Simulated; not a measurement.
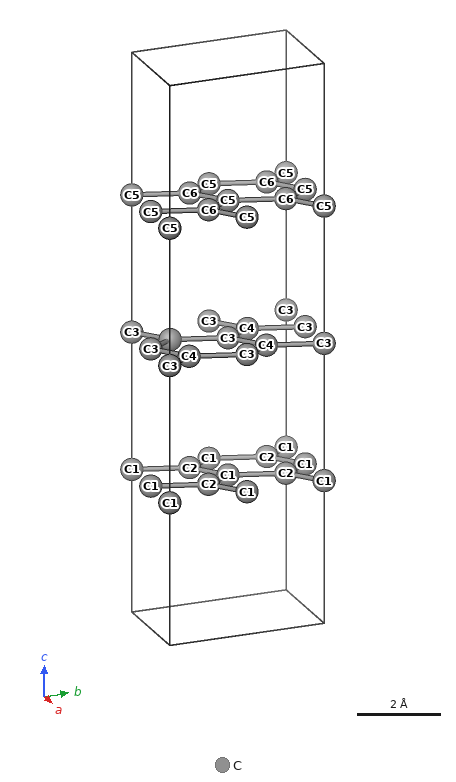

The input geometry (ball-and-stick view of the 2 × 2 repeat of the cell, with the vacuum cut short, seen slightly off an axis; atoms are numbered from 1 in the order of the input). An atom can appear more than once, as a periodic image.

# C: geometry relaxation

The run: geometry relaxation of C (slab, 6 atoms in the cell). Method and program: DFT PBE+D3(BJ), scalar-relativistic, plane waves, PAW, no spin polarisation.

The structure derives from an entry of the Crystallography Open Database. The input holds or restrains some coordinates. It belongs to a series of runs on one base structure; here: clean slab, lower half held. Figures and captions count atoms from 1; the log counts them from 0 in places.

Log:
```
Engine: dft, x86_64-unknown-linux-gnu
Pseudopotentials: kind: paw
Pseudopotential: C, paw, valence charge 4, recommended cutoff 420 eV (normal), C.paw
Functional definition: PBE
  parameter kappa = 0.804
  parameter beta = 0.06672455060314922
  exchange = pbe_x(kappa = kappa, mu = beta*pi^2/3)
  correlation = pbe_c(beta = beta)
Crystal: 6 atoms, lattice volume = 124.913 Å³
Basis set: ecut = 420 eV, 2353 PW (Γ), exchange–correlation on 36×36×320 points (8 copies of the dense FFT grid, shifted against one another)
Bands: 18, of which v1, the nominal top of the filled ones, is band 12 counted from 1 (11 counted from 0)
Symmetry: 6 space group operations
k-points: 19 of 144 (time reversal used)
Non-local potential: C, projectors of the file, l = 0: 2, l = 1: 2, l = 2: 1
PAW form: soft (Blöchl's): semilocal exchange-correlation on the pseudo side does not see the compensation charge
PAW one-centre angular grid: C, 110 points (default); XC on 64 Gauss nodes
Initial density: superposition of atomic densities (neutral atoms: chi_scale 0, normalization atom), corrected by the library's trained network
Initial wavefunctions: pseudopotential atomic-orbital guess
Functional: x = pbe(κ = 0.804, μ = 0.2195149727645171), c = pbe(β = 0.06672455060314922)
SCF iter   1: F=—  HF=-1506.378731 eV  |F-HF|=—  |Δ(HF+E_count)|=         —  Δρ=2.10e-3  dr2=6.73e-3  ethr=1.77e-3  p=-0.000 e·Å  D=-2.97e-9 V/Å  ΔV_dip=0.00 eV  dr2_dipole=6.10e-8  V_vac-E_F(+/−)=4.53/4.53 eV  ⟨swp⟩=7.2  Hψ=2033  notcnv=0
efield: sawtooth ramp at fractional position 0.9800 (placed from the atoms, in the widest stretch of the axis that holds none; the zero of the levels goes with the place), width 0.0400; the density the first Hamiltonian is built on has a dipole p = -0.000 e·Å; the dipole correction subtracts the counter field D = -2.97e-9 V/Å, which shifts the + side's vacuum level by +0.00 eV against the − side's; the planar-averaged density in the ramp window peaks in size at 1.3e-5 e/Å³
preconditioner: auto → LDOS  [metal: Δε(μ)=0.033 eV  Ē_g=15.100 eV  σ=0.100 eV  W_gap=0.18  n_scr=14 (ndim 8)  ℏωp=16.3 eV  f_vac=0.564  D(μ)=0.60/eV (n_scr^D=6)  β→1.0]
SCF iter   2: F=—  HF=-1506.379977 eV  |F-HF|=—  |Δ(HF+E_count)|=   1.25e-3  Δρ=5.09e-4  dr2=6.47e-4  ethr=2.81e-5  p=0.000 e·Å  D=5.59e-5 V/Å  ΔV_dip=-0.00 eV  dr2_dipole=7.29e-8  V_vac-E_F(+/−)=4.23/4.24 eV  ⟨swp⟩=2.6  Hψ=814  notcnv=0  defer=14
SCF iter   3: F=—  HF=-1506.379915 eV  |F-HF|=—  |Δ(HF+E_count)|=   6.23e-5  Δρ=1.65e-4  dr2=8.95e-5  ethr=2.70e-6  p=-0.000 e·Å  D=-3.34e-7 V/Å  ΔV_dip=0.00 eV  dr2_dipole=1.26e-9  V_vac-E_F(+/−)=4.29/4.29 eV  ⟨swp⟩=2.2  Hψ=578  notcnv=0  defer=14
iter 4 did not close the SCF: its close was put off for the readings that it lacked (scf_convergence_deferred on its scf_iter line)
SCF iter   4: F=-1506.379917 eV  HF=-1506.379915 eV  |F-HF|=1.39e-6  |Δ(HF+E_count)|=   3.68e-7  Δρ=3.14e-5  dr2=1.75e-6  ethr=3.73e-7  p=0.000 e·Å  D=7.36e-7 V/Å  ΔV_dip=-0.00 eV  dr2_dipole=1.83e-10  V_vac-E_F(+/−)=4.28/4.28 eV  ⟨swp⟩=2.0  Hψ=437  notcnv=0  defer=14
iter 5 did not close the SCF: its close was put off for the readings that it lacked (scf_convergence_deferred on its scf_iter line)
SCF iter   5: F=-1506.379917 eV  HF=-1506.379917 eV  |F-HF|=1.24e-7  |Δ(HF+E_count)|=   2.11e-6  Δρ=4.67e-6  dr2=2.48e-8  ethr=7.28e-9  p=-0.000 e·Å  D=-3.79e-8 V/Å  ΔV_dip=0.00 eV  dr2_dipole=1.21e-11  V_vac-E_F(+/−)=4.28/4.28 eV  ⟨swp⟩=2.0  Hψ=527  notcnv=0  defer=15
SCF iter   6: F=-1506.379917 eV  HF=-1506.379917 eV  |F-HF|=3.06e-9  |Δ(HF+E_count)|=   1.32e-7  Δρ=2.31e-6  dr2=5.65e-9  ethr=1.04e-10  p=0.000 e·Å  D=1.57e-7 V/Å  ΔV_dip=-0.00 eV  dr2_dipole=3.24e-14  V_vac-E_F(+/−)=4.28/4.28 eV  ⟨swp⟩=14.5  Hψ=2769  notcnv=0
SCF 1 converged in 6 iterations: F = -1506.379917 eV  dr2 = 5.65e-9
  greatest PAW one-centre occupation: 0.673 electrons in one spin orbital (limit 2), on the C atom at site 2 (counted from 0), in its partial waves of l = 0
relax step   1: F+E_penalty+E_count = -1506.37991746 eV  Δ(F+E_penalty+E_count) = +0.000e0 eV  max|allowed force component| = 1.180e-2 eV/Å  Δτ_max = 0.0000 Å  (6 SCF iters, dr2 threshold 2.25e-5 eV, accepted)
Initial density: handed on by an earlier stage of this run
Initial wavefunctions: those handed on with the density
iter 1 solved again at ethr=2.63e-11 eV; its pass at ethr=3.10e-3 eV (dr2=6.30e-9 eV) is discarded
SCF iter   1: F=—  HF=-1506.379893 eV  |F-HF|=—  |Δ(HF+E_count)|=         —  Δρ=2.44e-6  dr2=6.42e-9  ethr=2.63e-11  p=0.000 e·Å  D=1.57e-7 V/Å  ΔV_dip=-0.00 eV  dr2_dipole=3.26e-14  V_vac-E_F(+/−)=4.28/4.28 eV  ⟨swp⟩=1.2  Hψ=1146  notcnv=0
efield: sawtooth ramp at fractional position 0.9800 (handed on by an earlier solve), width 0.0400; the density the first Hamiltonian is built on has a dipole p = 0.000 e·Å; the dipole correction subtracts the counter field D = 1.57e-7 V/Å, which shifts the + side's vacuum level by -0.00 eV against the − side's; the planar-averaged density in the ramp window peaks in size at 6.0e-8 e/Å³
preconditioner: auto → LDOS  [metal: Δε(μ)=0.007 eV  Ē_g=15.065 eV  σ=0.100 eV  W_gap=0.04  n_scr=14 (ndim 8)  ℏωp=16.3 eV  f_vac=0.564  D(μ)=0.62/eV (n_scr^D=6)  β→1.0]
SCF iter   2: F=-1506.379917 eV  HF=-1506.379917 eV  |F-HF|=1.76e-9  |Δ(HF+E_count)|=   2.41e-5  Δρ=2.34e-6  dr2=6.59e-9  ethr=2.63e-11  p=-0.000 e·Å  D=-1.00e-7 V/Å  ΔV_dip=0.00 eV  dr2_dipole=1.56e-13  V_vac-E_F(+/−)=4.28/4.28 eV  ⟨swp⟩=10.6  Hψ=2420  notcnv=0
SCF 2 converged in 2 iterations: F = -1506.379917 eV  dr2 = 6.59e-9
relax step   2: F+E_penalty+E_count = -1506.37991746 eV  Δ(F+E_penalty+E_count) = +1.070e-9 eV  max|allowed force component| = 1.183e-2 eV/Å  Δτ_max = 0.0000 Å  (2 SCF iters, accepted)
```

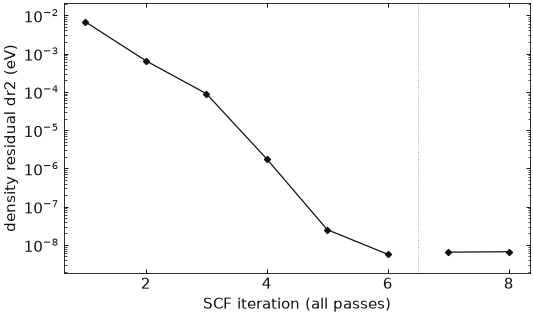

Convergence of the self-consistent field: density residual dr2 against the SCF iteration. The dotted lines part the SCF passes of the relaxation: geometry steps, rejected trials and re-solves on a re-selected basis. The passes take 6 and 2 iterations.

```
WARN: The output density's exchange-correlation potential varies sharply where the density is thin. Do not read a vacuum level from v_tot or v_xc, or from such a field of the output density. On a cell that repeats whose density bears no net charge and no dipole along the vacuum's axis use v_es (v_loc + v_h of the components); under efield.dipole_correction with no amplitude use v_es + v_field, which holds any external_charges[].barrier, or the levels of the report's work_function block, which leave it out; under a non-zero efield.amplitude the vacuum is tilted and has no level; on a cell that repeats and bears such a dipole with no correction it is tilted too, and efield.dipole_correction with no amplitude gives each side of its ramp a level where efield: is served; in a cell that repeats whose density bears a net charge (total_charge, or a fill off its count) it is curved and has none; of a slab under crystal.periodic whose density bears no net charge use v_es, which has a level on each side, short of where the two are joined; of another it falls or rises all the way out and has none; of a slab beside external_charges read slab_vacuum_level instead, which it has where they leave it neutral. The grid or the basis barely resolves most such structure, and the values can differ between equally converged runs; as a rule a tighter scf.convergence.dr2_threshold does not remove it. Where the density itself ripples (under the LDA too) a higher basis.ecutwfc lessens it. The files hold the spikes' plane waves up to the density's cutoff. Files: v_tot_of_output_density and the like, and their columns of v_z.tsv (output.write_potential); v_xc_of_output_density and the like, and their columns of v_comp_z.tsv (output.write_potential_components). Measured: with its Gaussian average of σ = 0.25 Å subtracted twice, the exchange-correlation potential is over 0.1 eV at 6 of the grid points where the equally averaged density (valence and model cores) is under 1e-3 e/Å³, and 0.166 eV at the most among them, at an averaged density of 4.2e-8 e/Å³. The input density's (outcome.potential() and, of a run that writes arrays, v_tot and v_xc) is over 0.1 eV, so measured, at 4 points of its own thin density, 0.131 eV at the most. See output.write_potential in the manual, Limitations
SCF converged after 2 iterations
Free energy (F): -1506.379917 eV
Harris-Foulkes:  -1506.379917 eV  (|F-HF|=1.76e-9)
Internal energy: -1506.376798 eV  (E = F + TS)
E sigma→0 (E₀):  -1506.378358 eV
Entropy (-TS):   -0.003120 eV (-0.520 meV/atom)
Fermi energy:    0.500242 eV
Dipole field:    D = -0.000001 V/Å  (p = -0.000001 e·Å, saw-weighted, corrected)
Work function:   Φ+ = 4.2785 eV   Φ− = 4.2784 eV
Levels:          The Fermi level and band energies are counted from a zero that moves with the ramp; work functions are not
--- Per-component energies (eV) ---
  E_band       = -207.182440
  E_kinetic    = 545.492441
  E_local      = -14752.117774  (includes V_loc(G=0)·N_el)
  E_nonlocal   = 163.821246
  E_hartree    = 7116.521166
  E_xc         = -288.015991
  E_vxc        = -356.596005  (∫ρ·V_xc dr)
  E_paw        = -596.069539  (= ΣΔE_a)
  E_vpaw       = -40.827830  (= ΣTr[D̂ρ^β])
  E_aug_tail   = 0.000045  (compensation charges beyond the density's cutoff)
  E_efield     = 0.000000  (sawtooth field / dipole correction)
  E_vefield    = 0.000000  (∫n·V_field dr)
  E_ewald      = 6304.778371
  E_disp       = -0.786762  (pairwise vdW)
  E_smearing   = -0.003120  (= −TS)
  E_closure    = -0.000000  (closes the sum)
  Σ components = -1506.379917   (vs F -1506.379917, Δ=0.00e0)
--- Forces (eV/Å), atoms counted from 1 ---
  atom   1  C      0.00000000     0.00000000     0.00776377
  atom   2  C     -0.00000000     0.00000000    -0.01182177
  atom   3  C      0.00000000     0.00000000    -0.00000009
  atom   4  C      0.00000000     0.00000000     0.00000789
  atom   5  C      0.00000000     0.00000000    -0.00777428
  atom   6  C     -0.00000000     0.00000000     0.01182703
  max |Σ_I F_I| component: 2.55e-6 eV/Å
--- Band table (eV; the first three rows and the last of 19) ---
  k-point 0: bands = ["-19.1131", "-19.0159", "-18.9073", "-7.7582", "-7.1245", "-6.4078", "-2.5281", "-2.5281", "-2.5257", "-2.5257", "-2.5101", "-2.5101", "3.9956", "4.1853", "5.0199", "6.0105", "6.0473", "7.7072"]
  k-point 1: bands = ["-18.9480", "-18.8519", "-18.7444", "-7.5582", "-6.9283", "-6.2168", "-3.1845", "-3.1781", "-3.1585", "-2.8701", "-2.8652", "-2.8470", "4.2164", "4.4078", "5.2448", "6.2339", "6.2536", "7.9217"]
  k-point 2: bands = ["-18.4546", "-18.3615", "-18.2571", "-6.9629", "-6.3452", "-5.6494", "-4.8348", "-4.8183", "-4.7892", "-3.6683", "-3.6598", "-3.6384", "4.8781", "5.0744", "5.9189", "6.8698", "6.9031", "8.5427"]
  k-point 18: bands = ["-12.1514", "-12.0915", "-12.0895", "-12.0885", "-12.0776", "-12.0215", "-10.0586", "-10.0562", "-10.0461", "0.0538", "0.4938", "0.4947", "0.5016", "0.5108", "0.9826", "10.8716", "11.0477", "11.3510"]
--- Relaxed structure (2 steps of the walk, 2 accepted, 0 SCFs on fresh bases) ---
  F+E_penalty+E_count = -1506.37991746 eV   max|allowed force component| = 1.183e-2 eV/Å
  atoms:
    - { symbol: C, position: [-1.2335811384544452e-17, -1.8503717079240055e-17, 0.3580691409999999] }
    - { symbol: C, position: [0.33333333333333337, 0.6666666666666666, 0.35806913109999994] }
    - { symbol: C, position: [-1.2335811384544452e-17, -1.8503717079240055e-17, 0.500000005] }
    - { symbol: C, position: [0.6666666666666667, 0.33333333333333337, 0.499999995] }
    - { symbol: C, position: [-1.2335811384544452e-17, -1.8503717079240055e-17, 0.6419308688999998] }
    - { symbol: C, position: [0.33333333333333337, 0.6666666666666666, 0.6419308589999999] }
```

Trajectory as extended XYZ (Å, eV, eV/Å), 2 frames, from step=1 to step=2:
```
6
Lattice="2.4650 0.0000 0.0000 -1.2325 2.1347 0.0000 0.0000 0.0000 23.7384" Properties=species:S:1:pos:R:3:forces:R:3 step=1 energy=-1506.37992
C     0.0000    0.0000    8.5000    0.0000   0.0000   0.0078
C     0.0000    1.4232    8.5000    0.0000   0.0000  -0.0118
C     0.0000    0.0000   11.8692    0.0000   0.0000   0.0000
C     1.2325    0.7116   11.8692    0.0000   0.0000   0.0000
C     0.0000    0.0000   15.2384    0.0000   0.0000  -0.0078
C     0.0000    1.4232   15.2384    0.0000   0.0000   0.0118
6
Lattice="2.4650 0.0000 0.0000 -1.2325 2.1347 0.0000 0.0000 0.0000 23.7384" Properties=species:S:1:pos:R:3:forces:R:3 step=2 energy=-1506.37992
C     0.0000    0.0000    8.5000    0.0000   0.0000   0.0078
C     0.0000    1.4232    8.5000    0.0000   0.0000  -0.0118
C     0.0000    0.0000   11.8692    0.0000   0.0000   0.0000
C     1.2325    0.7116   11.8692    0.0000   0.0000   0.0000
C     0.0000    0.0000   15.2384    0.0000   0.0000  -0.0078
C     0.0000    1.4232   15.2384    0.0000   0.0000   0.0118
```

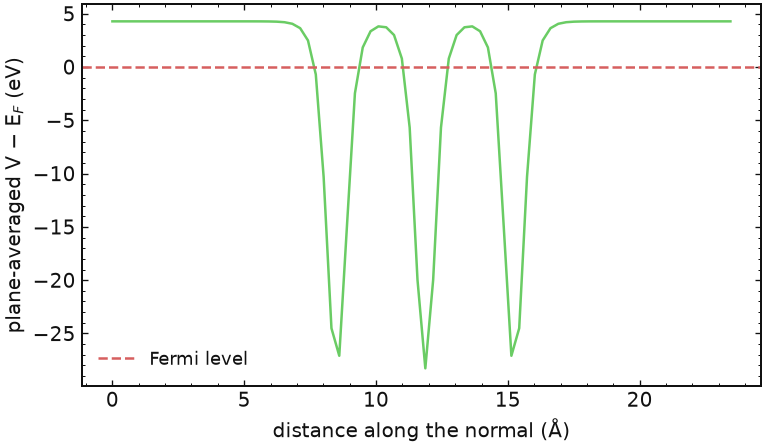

Plane average of the electrostatic potential energy of an electron across the cell, from the Fermi level. The vacuum level lies 4.28 eV above the Fermi level.

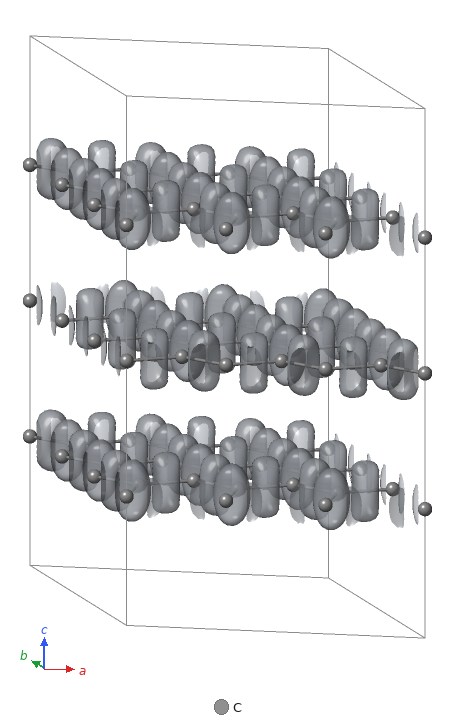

Isosurface of the electron localisation function at 0.75 (grey), seen slightly off an axis. Core shells and regions of very low density are left out. Sticks mark near contacts. The fields are those of the smooth PAW valence density.

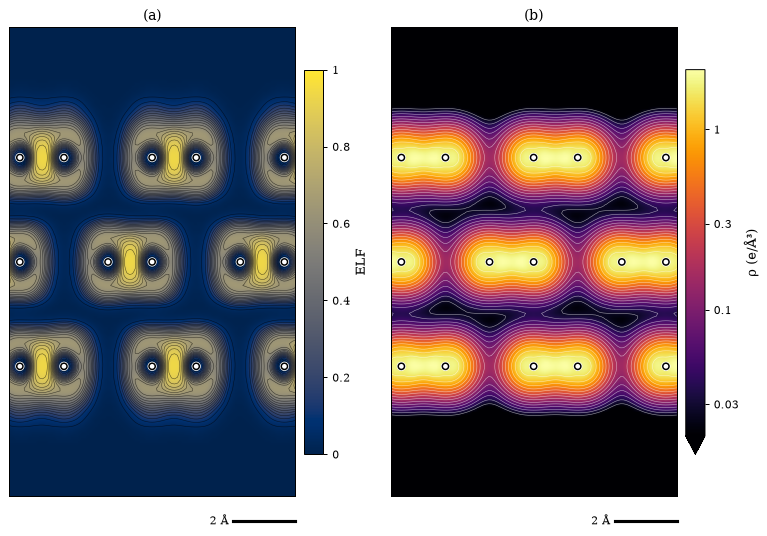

(a) electron localisation function; (b) valence electron density on the (110) plane of the calculation cell, a cut from vacuum to vacuum. Circles mark the nuclei in the plane (C). Atoms in the plane: C. The density dies away to nearly zero in the vacuum.

The run was set up as follows.

The input:
```yaml
crystal:
  lattice:
    - [2.4649796649, 0.0, 0.0]
    - [-1.2324898325, 2.1347350096, 0.0]
    - [0.0, 0.0, 23.7384327799]
  atoms:
    - { symbol: C, position: [0.0, 0.0, 0.358069141] }
    - { symbol: C, position: [0.3333333333, 0.6666666667, 0.3580691311] }
    - { symbol: C, position: [0.0, 0.0, 0.500000005] }
    - { symbol: C, position: [0.6666666667, 0.3333333333, 0.499999995] }
    - { symbol: C, position: [0.0, 0.0, 0.6419308689] }
    - { symbol: C, position: [0.3333333333, 0.6666666667, 0.641930859] }
basis:
  ecutwfc: 420
kpoints:
  mp_grid: { grid: [12, 12, 1] }
hamiltonian:
  xc: pbe
  dispersion: d3bj
scf:
  occupations: { method: gaussian, width: 0.1 }
output:
  forces: true
  eigenvalues: true
  write_density: true
  write_potential: true
  elf: true
  volumetric_format: npy
relax:
  adjacent_minimum: "off"
  f_tol: 0.03
  max_steps: 70
  constraints: [{ sites: [0, 1] }]
efield:
  axis: 3
  dipole_correction: true
  ramp_width: 0.04
```

Command:
```bash
dft run input.yaml --threads 1 --pin off --max-ram 2560MiB --backend cpu --events-out ev --progress --plain --runs-dir out
```

Results in brief:

| quantity | value |
| --- | --- |
| outcome | converged under the restraints of the input |
| electrons treated | 24 |
| free energy | −1506.3799 eV |
| vacuum level above the Fermi level, top face | 4.28 eV |
| vacuum level above the Fermi level, bottom face | 4.28 eV |
| Fermi energy | 0.500 eV |
| gap on the k-point mesh | 0.007 eV |
| final volume | 124.91 Å³ |
| work function (upper face) | 4.28 eV |
| largest force (length of the vector) at the end, held atoms and coordinates included | 0.012 eV/Å |
| hardware | 1 thread of AMD EPYC (Zen 3), 32 GiB of memory available, shared host |
| wall time | 7.1 s |
| peak memory | 0.38 GiB |

Notes:

The program warns: the exchange-correlation potential is rough where the density is thin.
